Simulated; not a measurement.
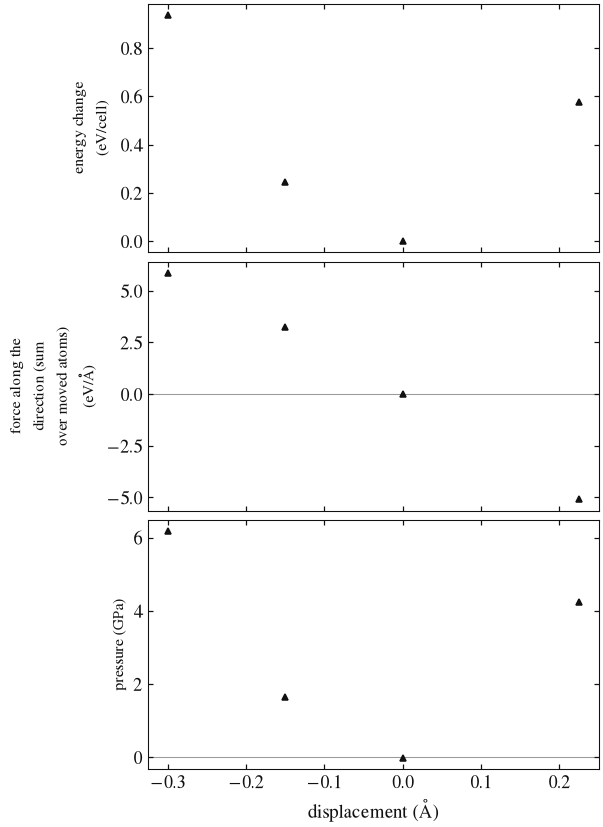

Plotted: energy change, force along the direction (sum over moved atoms) and pressure against displacement for WS₂, space group R3m (No. 160).

Structure:
```xyz
3
Lattice="1.5602 0.9008 5.8414 -1.5602 0.9008 5.8414 0.0000 -1.8016 5.8414" Properties=species:S:1:pos:R:3 pbc="T T T"
W     0.0000    0.0000   17.5130
S     0.0000    0.0000   13.2393
S     0.0000    0.0000   10.1019
```

How it was computed, with an electronic-structure code: all atoms of one element of a crystal moved along a line, all else fixed, by plane-wave density functional theory with PAW datasets, free energies less that of the undisturbed cell, pressure positive in compression; scalar-relativistic. Level: PBEsol with D3(BJ), no spin polarisation.

wave cutoff 420 eV; k mesh 12×12×12; occupations Gaussian; smearing width 0.05 eV; k shift (0, 0, 0) (mesh steps); start relaxed; moved element W; direction (0.7071, 0.7071, 0) (Cartesian unit vector).

### Is the given structure stable along this path?

Yes: the energy rises on both sides of the starting structure, which is therefore a minimum along this path.

### What does the force along the direction (sum over moved atoms) do across the range?

It falls from 5.8 eV/Å at displacement −0.300 Å to −5.1 eV/Å at 0.225 Å, and changes sign near 0.00 Å.

### Read off the course of the pressure.

It goes from 6.168 GPa at displacement −0.300 Å to 4.232 GPa at 0.225 Å, not monotonically, with a low of −0.013 GPa at 0.000 Å.

Timing: 4 of the runs behind this (PBEsol+D3(BJ) single point; inputs of 3 atoms) needed 14 s to 1.7 min of wall time each, on one thread of AMD EPYC 7R43 (Zen 3). Launch command: `dft run input.yaml --threads 1 --pin off --max-ram 2560MiB --backend cpu --events-out ev --progress --plain --runs-dir out`. The hosts were shared, and the program was a development build.
